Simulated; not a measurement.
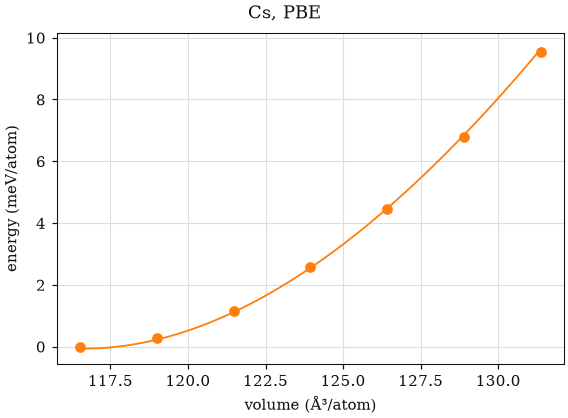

Plotted: energy against volume for Cs, space group I4/mmm (No. 139).

Starting cell:
```
Cs
1.0
    -2.75008    2.75008    4.09724
     2.75008   -2.75008    4.09724
     2.75008    2.75008   -4.09724
Cs
1
Direct
  0.00000 0.00000 0.00000
```

Computed with an electronic-structure code: plane-wave DFT, no spin polarisation; energies at scaled volumes of the given cell, shape and fractions fixed, counted from the fit's minimum, third-order Birch-Murnaghan fit. Level: PBE.

```json
{"setting": "k mesh", "value": "7×7×7"}
{"setting": "occupations", "value": "Fermi–Dirac"}
{"setting": "smearing width", "value": "0.05 eV"}
{"setting": "potentials", "value": "built-in PAW"}
{"setting": "wave cutoff", "value": "420 eV"}
{"setting": "density cutoff", "value": "1680 eV"}
```

How stiff is the solid, and where is its volume at rest?

Answer. A third-order Birch–Murnaghan fit gives V0 = 116.62 Å³/atom, B0 = 2 GPa and B′ = 3.5.

Keep in mind: the fit and the printed pressures may not fully agree, or the minimum may lie near the end of the range; the atomic fractions, and in a volume scan the shape, are frozen while scaling, which makes layered, chain and framework solids too stiff.

Run time: the PBE equation of state behind this needed 19 s on 2 threads of Arm Neoverse N1. The host was shared, so the time is rough. The program was a development build.
